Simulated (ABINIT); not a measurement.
System: BN, space group P6_3mc (No. 186).

Structure:
```yaml
crystal:
  lattice:
    - [2.55394, 0.00000, 0.00000]
    - [-1.27697, 2.21178, 0.00000]
    - [0.00000, 0.00000, 4.22685]
  atoms:
    - { symbol: N, position: [0.33333, 0.66667, 0.12528] }
    - { symbol: N, position: [0.66667, 0.33333, 0.62528] }
    - { symbol: B, position: [0.33333, 0.66667, 0.49972] }
    - { symbol: B, position: [0.66667, 0.33333, 0.99972] }
```

Method: Born effective charges by linear response at the zone centre, in units of the proton charge, Cartesian axes of the given cell; plane-wave DFT, no spin polarisation (ABINIT 10.8.3). Level: PBE.

```tsv
setting	value
k mesh	8×8×4
occupations	fixed
potentials	PseudoDojo NC SR PBE v0.4.1 standard
wave cutoff	952.4 eV
program settings	cutoff over hint 0.83
```

Predict the mean Born effective charge of each atom. The cases: N 1; N 2; B 1; B 2.

All are equal in size, 1.88 e, and the charges add up to 0.00 e. The diagonal components of each atom differ by at most 0.10 e. The Born charge xx, in e, is −1.848 for N 1, −1.848 for N 2, 1.848 for B 1 and 1.848 for B 2. The Born charge zz, in e, is −1.945 for N 1, −1.945 for N 2, 1.945 for B 1 and 1.945 for B 2.

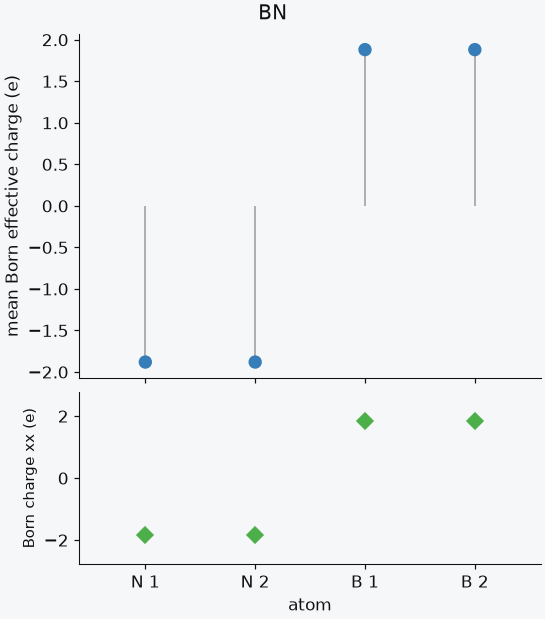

Limits of the calculation: shifted mesh, misses the zone centre.

Timing: the ABINIT run behind this (4 atoms in its input) took 51 s on 4 MPI ranks of Arm Neoverse V1. The host was shared with other jobs, which can slow a run.
